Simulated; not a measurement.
Given this structure:

```
CELL_PARAMETERS angstrom
5.31472 0.00000 0.00000
0.00000 5.31472 0.00000
0.00000 0.00000 5.45100
ATOMIC_POSITIONS crystal
Se 0.50000 0.00000 0.00000
Se 0.00000 0.50000 0.00000
Se 0.00000 0.00000 0.50000
Mg 0.00000 0.00000 0.00000
Se 0.50000 0.50000 0.50000
Mg 0.50000 0.50000 0.00000
Mg 0.50000 0.00000 0.50000
Mg 0.00000 0.50000 0.50000
```

> Describe what this structure looks like.

Its composition is MgSe. Strictly the space group is I4/mmm (No. 139, within 0.01 Å). It is a distorted form of a face-centred cubic structure, space group Fm-3m (No. 225) within 0.25 Å: rock salt (NaCl type). The cell has 8 atoms, namely 4 Mg, 4 Se. The polyhedra are MgSe6 octahedra; they share corners and edges. Se bonds to six Mg in an octahedral arrangement at 2.66 to 2.73 Å. Mg is coordinated by six Se in an octahedral arrangement at 2.66 to 2.73 Å. The bonds build a three-dimensional framework.

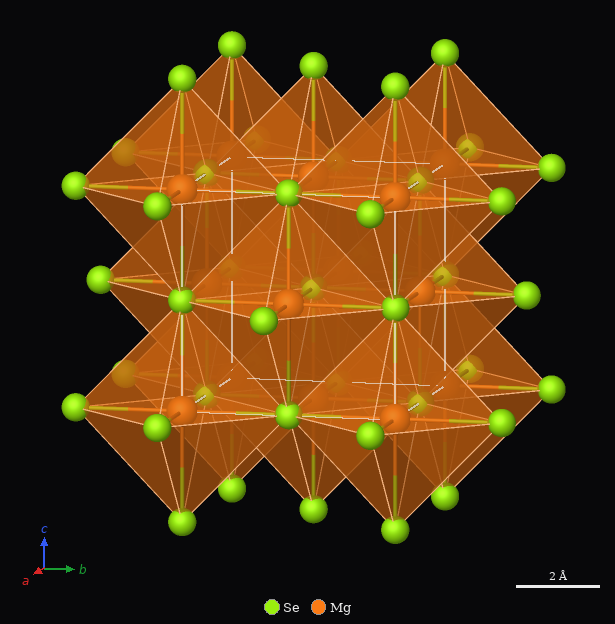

An orthographic polyhedral view of the structure, slightly off an axis. The outline marks the drawn cell (a repeat of the simulation cell). Some neighbours outside the box are added.

Starting structure: a structure as deposited in the Crystallography Open Database. The cell was then strained or its atoms displaced on purpose. A calculation with the program used it as input.

Timing: a run of the LDA single point behind this (2 atoms in its input) took 2.1 s on one thread (processor not recorded). The program was a development build.
